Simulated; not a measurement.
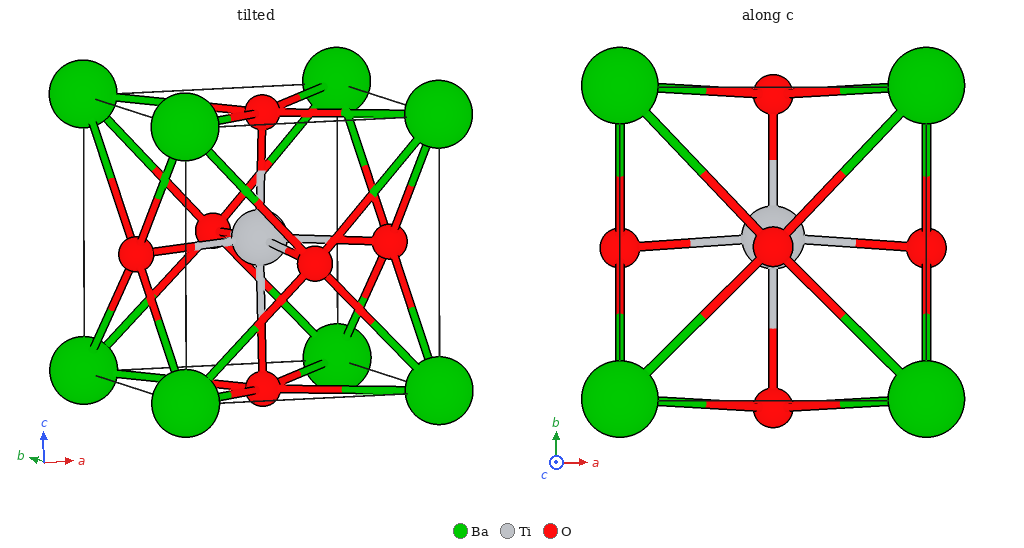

An orthographic ball-and-stick view of the structure, slightly off an axis and along the c axis. Atoms at the boundary of the simulation cell (the box) are drawn once for each face, edge or corner they touch.

This input was run:
```yaml
crystal:
  lattice:
    - [3.9631984557, 0.0, 0.0]
    - [0.0, 2.8578841634, 2.8741958914]
    - [0.0, -2.8578841634, 2.8741958914]
  atoms:
    - { symbol: Ba, position: [0.0, 0.0049647928, 0.0049647928] }
    - { symbol: Ti, position: [0.5, 0.5205652015, 0.5205652015] }
    - { symbol: O, position: [0.5, 0.976760002, 0.4907771772] }
    - { symbol: O, position: [0.5, 0.4907771772, 0.976760002] }
    - { symbol: O, position: [0.0, 0.4868328265, 0.4868328265] }
kpoints:
  mp_grid: { grid: [6, 6, 6] }
hamiltonian:
  xc: r2scan
scf:
  occupations: { method: fixed }
dielectric: {}
```
Run as:
```sh
dft run input.yaml --threads 4 --pin off --max-ram 6451MiB --backend cpu --events-out ev --progress --plain --runs-dir out
```

Results below were computed with an electronic-structure code, DFT, r2SCAN, plane waves, PAW; the settings were a kinetic-energy cutoff of 500 eV, k-points on a 6×6×6 grid, no spin polarisation.

Is it conducting or gapped at this level?

A semiconductor at this level, with a gap of 2.66 eV, indirect; the smallest direct gap is 3.10 eV.

Give the high-frequency dielectric constant.

ε∞ averages 5.3.

The structure was taken from a structure listed in the Materials Project. Earlier steps of the study may have refined or changed the cell and positions. An electronic-structure calculation with the program was run on it.

The run behind this (5 atoms in its input) took 1.7 min on 4 threads of Arm Neoverse V1, with a peak memory of 1.6 GiB. The host was shared, so the time is rough. The program was a development build.
